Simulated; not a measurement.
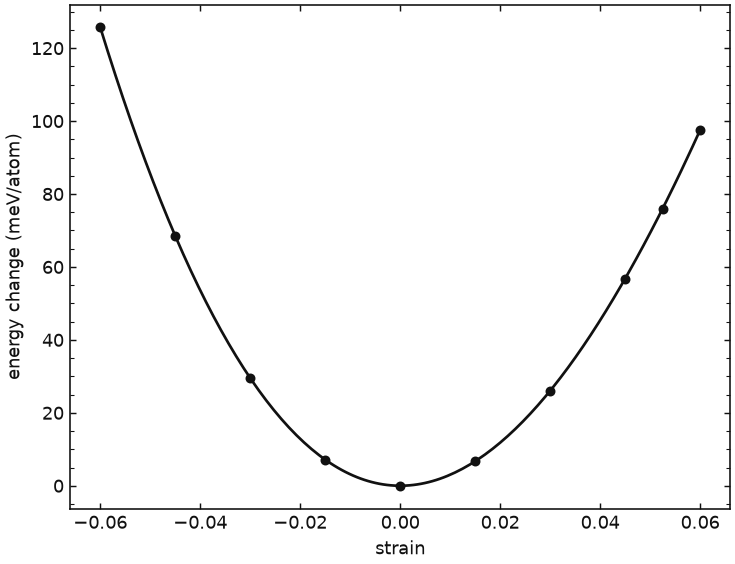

Computed with an electronic-structure code: homogeneous strain of a crystal along one Voigt pattern with engineering shear, fractional coordinates fixed, by plane-wave density functional theory with PAW datasets, free energies less that of the undisturbed cell; scalar-relativistic. Level: r2SCAN, no spin polarisation.

wave cutoff 500 eV; k mesh 14×14×14; occupations Gaussian; smearing width 0.05 eV; k shift (0, 0, 0) (mesh steps); start relaxed; strain pattern (1, 0, 0, 0, 0, 0) (xx yy zz yz xz xy with engineering shear).

The given structure:
```yaml
crystal:
  lattice:
    - [0.00000, 2.12676, 3.56176]
    - [1.22792, 0.00000, 3.56176]
    - [1.22792, 2.12676, 0.00000]
  atoms:
    - { symbol: C, position: [0.16670, 0.83330, 0.16670] }
    - { symbol: C, position: [0.83330, 0.16670, 0.83330] }
```

Figure. Energy change against strain for C, space group Fmmm (No. 69).

The energy rises on both sides of the starting structure, which is therefore the lowest of these points. The energy change is 126 meV/atom at strain −0.0600 and 98 meV/atom at 0.0600; the lowest computed point is at strain 0.0000 (0 meV/atom), and no other minimum shows. The slope of stress against strain at the start, which at zero pressure is the clamped-ion constant C11, is 1060 GPa. The tensile stress at start is 0.003 GPa.

Limits of the calculation: gap closes along the scan on a mesh chosen for the insulator.

Cost: 10 of the runs behind this (r2SCAN single point; inputs of 2 atoms) needed 6.9 to 8.4 s of wall time each (median 7.3 s), on one thread of Intel Xeon at 2.7 GHz. Launch command: `dft run input.yaml --threads 1 --pin off --max-ram 2560MiB --backend cpu --events-out ev --progress --plain --runs-dir out`. The hosts were shared with other jobs. The program was a development build.
